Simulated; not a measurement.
# C: 5 runs along one coordinate

System: C (I4/mmm, 8 atoms in the cell).
Method: DFT r2SCAN, scalar-relativistic, plane waves, PAW, no spin polarisation.

The 5 runs differ only in the geometry, by a strain of the cell at fixed fractional positions. Against run 3, the strain is εxx = η and εyy = η. The structure derives from a Materials Project entry.

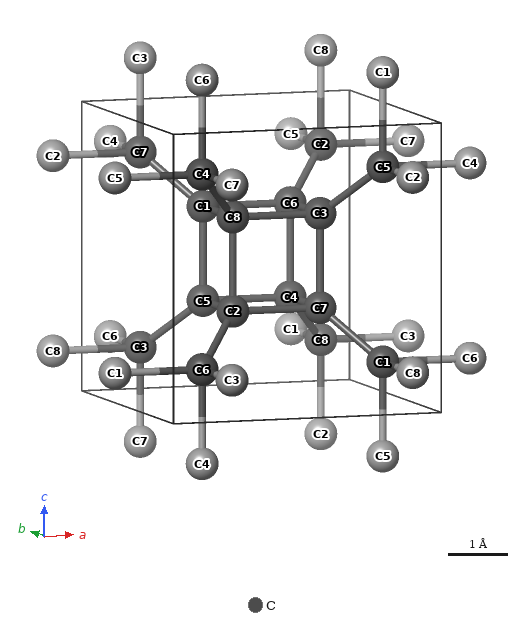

Figure 1. The structure of run 3 (ball-and-stick view of the cell 2 times as large as that of the calculation, set on its symmetry axes, seen slightly off an axis; neighbours outside the cell are drawn fainter; atoms are numbered from 1 in the order of the input).

**Input of run 3**
```yaml
crystal:
  lattice:
    - [-2.4291088834, 2.4291088834, 2.5019821499]
    - [2.4291088834, -2.4291088834, 2.5019821499]
    - [2.4291088834, 2.4291088834, -2.5019821499]
  atoms:
    - { symbol: C, position: [0.3254551632, 0.0, 0.0] }
    - { symbol: C, position: [0.6745448368, 0.6745448368, 0.6745448368] }
    - { symbol: C, position: [0.0, 0.3254551632, 0.0] }
    - { symbol: C, position: [0.0, 0.0, 0.3254551632] }
    - { symbol: C, position: [0.0, 0.6745448368, 0.0] }
    - { symbol: C, position: [0.3254551632, 0.3254551632, 0.3254551632] }
    - { symbol: C, position: [0.6745448368, 0.0, 0.0] }
    - { symbol: C, position: [0.0, 0.0, 0.6745448368] }
basis:
  ecutwfc: 500
kpoints:
  mp_grid: { grid: [8, 8, 8] }
hamiltonian:
  xc: r2scan
scf:
  occupations: { method: gaussian, width: 0.05 }
output:
  forces: true
  stress: true
  eigenvalues: true
```

Command:
```bash
dft run input.yaml --threads 2 --pin off --max-ram 5120MiB --backend cpu --events-out ev --progress --plain --runs-dir out
```

Lattice vectors (Å) and fractional positions of run 3:
```
  -2.429109    2.429109    2.501982
   2.429109   -2.429109    2.501982
   2.429109    2.429109   -2.501982
C   0.325455  0.000000  0.000000
C   0.674545  0.674545  0.674545
C   0.000000  0.325455 -0.000000
C   0.000000 -0.000000  0.325455
C   0.000000  0.674545 -0.000000
C   0.325455  0.325455  0.325455
C   0.674545  0.000000  0.000000
C  -0.000000 -0.000000  0.674545
```

Run 2 differs from it as follows:
```diff
-    - [-2.4291088834, 2.4291088834, 2.5019821499]
-    - [2.4291088834, -2.4291088834, 2.5019821499]
-    - [2.4291088834, 2.4291088834, -2.5019821499]
+    - [-2.3926722501, 2.3926722501, 2.5019821499]
+    - [2.3926722501, -2.3926722501, 2.5019821499]
+    - [2.3926722501, 2.3926722501, -2.5019821499]
```

**Results, with one run withheld**

| run | strain parameter η (%) | free energy per atom, from the lowest run given (meV) | pressure (GPa) | gap on the mesh (eV) |
| --- | --- | --- | --- | --- |
| 1 | −3.0000 | 25.08 | 12.09 | 2.19 |
| 2 | −1.5000 | ? | ? | ? |
| 3 | 0.0000 | 0.00 | −8.92 | 2.81 |
| 4 | 1.5000 | 13.40 | −17.38 | 2.98 |
| 5 | 3.0000 | 41.66 | −24.68 | 3.00 |

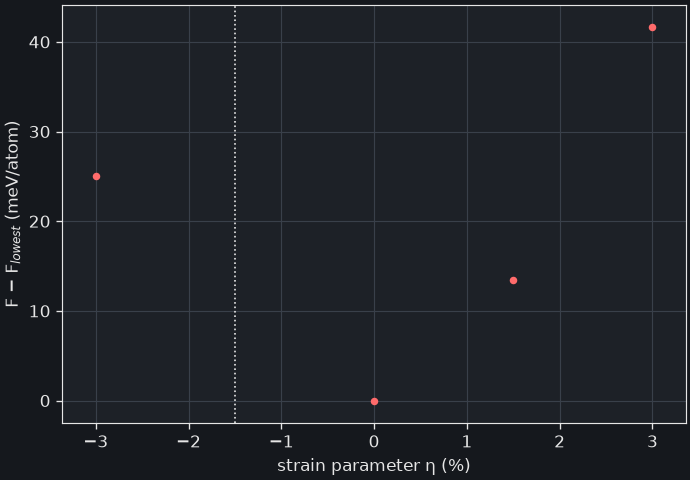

Figure 2. Free energy per atom of the runs given; the dotted line marks run 2.

Fit the runs given and predict run 2.

A quadratic polynomial in the coordinate, fitted to the 4 runs given, misses them by at most 0.53 meV per atom. With x = η − 0.3750, it reads F = 1.9672 + 5.5608 x + 3.6709 x² (meV per atom). At run 2 it gives 4.45 meV per atom, and the run itself gives 3.24. The fit has its minimum at η = −0.3824 %. The gap on the mesh goes, without turning, from 2.19 eV in run 1 to 3.00 eV in run 5; run 2 has 2.51 eV. These are gaps of this functional on this mesh, which can miss the band edges; they aren't the measured gap.

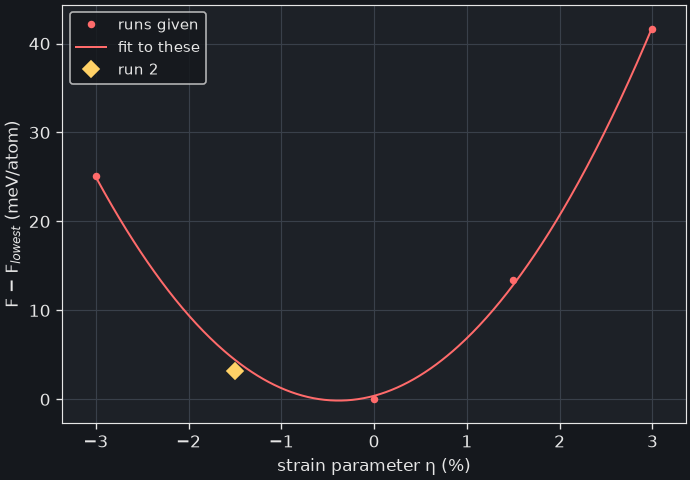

Figure 3. The fit and the withheld run.

**Output, shortened to warnings, some set-up lines, iterations and results (run 2)**
```
Basis set: ecut = 500 eV, 1481 PW (Γ), exchange–correlation on 128×128×128 points (64 copies of the dense FFT grid, shifted against one another)
Symmetry: 16 space group operations
k-points: 59 of 512
Initial density: superposition of atomic densities (neutral atoms: chi_scale 0, normalization atom), corrected by the library's trained network
[...]
SCF iter   1: F=—  HF=-2006.495893 eV  |F-HF|=—  |Δ(HF+E_count)|=         —  Δρ=1.34e-2  dr2=7.10e-2  dr2_τ=1.50e0  ethr=1.77e-3  ⟨swp⟩=6.3  Hψ=7047  notcnv=0  defer=15
SCF iter   2: F=—  HF=-2006.692052 eV  |F-HF|=—  |Δ(HF+E_count)|=   1.96e-1  Δρ=6.80e-3  dr2=9.83e-3  dr2_τ=4.22e-4  ethr=2.22e-4  ⟨swp⟩=2.4  Hψ=3258  notcnv=0  defer=96
SCF iter   3: F=—  HF=-2006.695380 eV  |F-HF|=—  |Δ(HF+E_count)|=   3.33e-3  Δρ=2.06e-3  dr2=9.63e-4  dr2_τ=1.40e-4  ethr=3.07e-5  ⟨swp⟩=1.2  Hψ=1335  notcnv=0  defer=37
SCF iter   4: F=—  HF=-2006.695641 eV  |F-HF|=—  |Δ(HF+E_count)|=   2.61e-4  Δρ=1.01e-4  dr2=7.33e-6  dr2_τ=9.31e-7  ethr=3.01e-6  ⟨swp⟩=2.4  Hψ=2222  notcnv=0  defer=37
SCF iter   5: F=—  HF=-2006.695644 eV  |F-HF|=—  |Δ(HF+E_count)|=   3.34e-6  Δρ=4.39e-5  dr2=3.20e-7  dr2_τ=3.44e-8  ethr=2.29e-8  ⟨swp⟩=2.0  Hψ=2183  notcnv=0  defer=37
SCF iter   6: F=-2006.695645 eV  HF=-2006.695645 eV  |F-HF|=1.87e-8  |Δ(HF+E_count)|=   4.89e-7  Δρ=6.58e-6  dr2=2.92e-8  dr2_τ=1.65e-9  ethr=3.13e-10  ⟨swp⟩=8.4  Hψ=6739  …
SCF 1 converged in 6 iterations: F = -2006.695645 eV  dr2 = 2.92e-8
SCF converged after 6 iterations
Free energy (F): -2006.695645 eV
Harris-Foulkes:  -2006.695645 eV  (|F-HF|=1.87e-8)
Internal energy: -2006.695645 eV  (E = F + TS)
E sigma→0 (E₀):  -2006.695645 eV
Fermi energy:    10.882410 eV
--- Per-component energies (eV) ---
  E_band       = 14.119174
  E_kinetic    = 729.402755
  E_local      = -920.356937  (includes V_loc(G=0)·N_el)
  E_nonlocal   = 211.375116
  E_hartree    = 271.116039
  E_xc         = -379.582332
  E_vxc        = -525.540092  (∫ρ·V_xc dr)
  E_paw        = -805.113641  (= ΣΔE_a)
  E_vpaw       = -51.647729  (= ΣTr[D̂ρ^β])
  E_aug_tail   = 0.000036  (compensation charges beyond the density's cutoff)
  E_vtau       = 28.657671  (kinetic-family band-sum trace: ∫τ·v_τ [+ j·A + Jᵃ·Aᵃ] dr)
  E_ewald      = -1113.338491
  E_core_change = -0.198190  (= ΣΔE_core)
  E_smearing   = -0.000000  (= −TS)
  E_closure    = 0.000000  (closes the sum)
  Σ components = -2006.695645   (vs F -2006.695645, Δ=0.00e0)
--- Forces (eV/Å), atoms counted from 1 ---
  atom   1  C     -0.40252168     0.40252168    -0.59055047
  atom   2  C     -0.40252168    -0.40252168     0.59055047
  atom   3  C      0.40252168    -0.40252168    -0.59055047
  atom   4  C      0.40252168     0.40252168     0.59055047
  atom   5  C     -0.40252168     0.40252168     0.59055047
  atom   6  C      0.40252168     0.40252168    -0.59055047
  atom   7  C      0.40252168    -0.40252168     0.59055047
  atom   8  C     -0.40252168    -0.40252168    -0.59055047
  max |Σ_I F_I| component: 2.22e-16 eV/Å
--- Stress (GPa, compression-positive) ---
        8.960749      -0.000000       0.000000
       -0.000000       8.960749       0.000000
        0.000000       0.000000     -15.370499
  P = ⅓ Tr σ = 0.8503 GPa (8.503 kbar)
```

Time and hardware: 5 timed runs behind this (r2SCAN single point; inputs of 8 atoms) took 2.7 to 4.9 s of wall time each (median 4.7 s), on 2 threads of Arm Neoverse V2. The hosts were shared, so the times are rough. The program was a development build.
